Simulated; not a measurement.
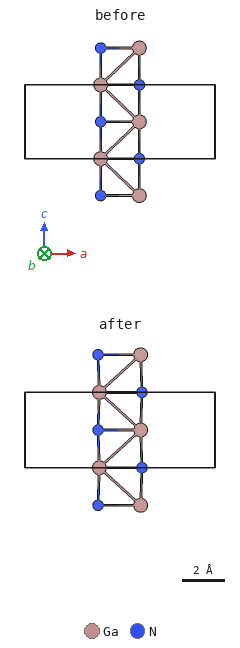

The structure of a wire of composition GaN before (top) and after (bottom) a relaxation, at one scale.

Style: ball-and-stick. Shown: the cell of the calculation, with the vacuum cut short, along the b axis.

Case: ladder chain of atoms.

The calculation used DFT PBE, scalar-relativistic, plane waves, PAW. Set-up: plane-wave cutoff 420 eV; k-point mesh 1 × 1 × 18; occupations gaussian; smearing width 0.05 eV; collinear spin; cell relaxed at fixed a, b, alpha, beta, gamma; force threshold 0.01 eV/Å; at most 45 steps.

> What changed between the two?

The largest moves relative to the structure's centre, 0.12 Å, are those of N atoms. By element the largest moves are N 0.12 Å, Ga 0.06 Å. Along the periodic axis the drawn cell goes c 3.545 → 3.617 Å (+2.0 %). Some distances before and after: Ga–N 1.861 → 2.047 Å, Ga–Ga 2.570 → 2.684 Å, Ga–N 1.773 → 1.809 Å. Bond angles that change, for instance: Ga–N–Ga 180.0° → 176.0°, N–Ga–N 180.0° → 176.0°, Ga–Ga–Ga 87.2° → 84.7°. Over 6 accepted moves (7 points after the start) the energy falls by 0.515 eV per cell of the calculation. The largest force component goes from 2.8 to 0.0001 eV/Å. At 1 point the geometry stayed and the basis and grid were re-selected for the new cell (energy shift of 2.5 meV per cell of the calculation at most each time). The program noted that the starting moments weren't kept.

Time and hardware: a run of the PBE cell relaxation behind this (4 atoms in its input) took 3.5 min of wall time on 2 threads of Intel Xeon at 2.5 GHz (Skylake/Cascade Lake), with a peak memory of 0.69 GiB. Command: `dft run input.yaml --threads 2 --pin off --max-ram 5120MiB --backend cpu --events-out ev --progress --plain --runs-dir out`. The host was shared with other jobs. The program was a development build.
